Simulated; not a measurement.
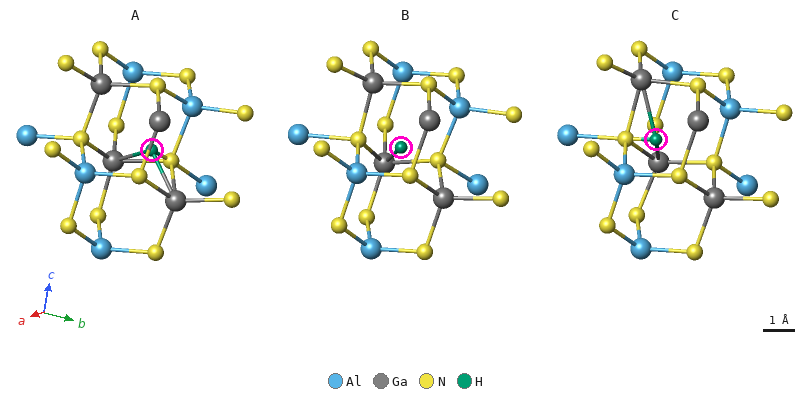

3 geometries from a converged minimum-energy path of a defect cell of composition Al4Ga4HN8 (cell charge +1) (17 atoms in the cell), shuffled. A ball-and-stick model of the atoms within 4.2 Å of the middle of the path, seen slightly off an axis. The moving atom is ringed, with any periodic copies. Bonds to atoms that aren't drawn are left out.

Method: DFT PBE, scalar-relativistic, plane waves, PAW. Run with plane-wave cutoff 420 eV; k-point mesh 3 × 3 × 3; Gaussian smearing 0.02 eV; 3 movable images; climbing image.

> Which of them lies highest in energy?

B. In order along the path, whose images run from 0 to 4: C (image 0, 0.00 eV), B (image 2, +0.88 eV), A (image 4, 0.00 eV). The H atom travels furthest, 1.26 Å from end to end, along +b, on a path that bends up to 0.29 Å away from the straight line. At the highest image its nearest neighbour (N) is 1.43 Å away, against 1.05 Å at the start, and the surrounding atoms stand up to 0.17 Å off the mean of their end positions. Breaking: H–N (1.05 → 2.36 Å). Forming: H–N (2.36 → 1.05 Å).

Limits of the set-up: the periodic images lie only 6.3 Å apart, so the values are limited by the cell's size; the cell is charged, on a uniform background, and energies carry no finite-size correction.

Timing: a run of the PBE path search behind this (17 atoms in its input) took 72 s (wall time) on 4 threads of Intel Xeon Platinum 8488C (Sapphire Rapids), with a peak memory of 1.2 GiB. Launch command: `dft run input.yaml --threads 4 --pin off --max-ram 8192MiB --backend cpu --events-out ev --progress --plain --runs-dir out`. The host was shared, so the time is rough. The program was a development build.
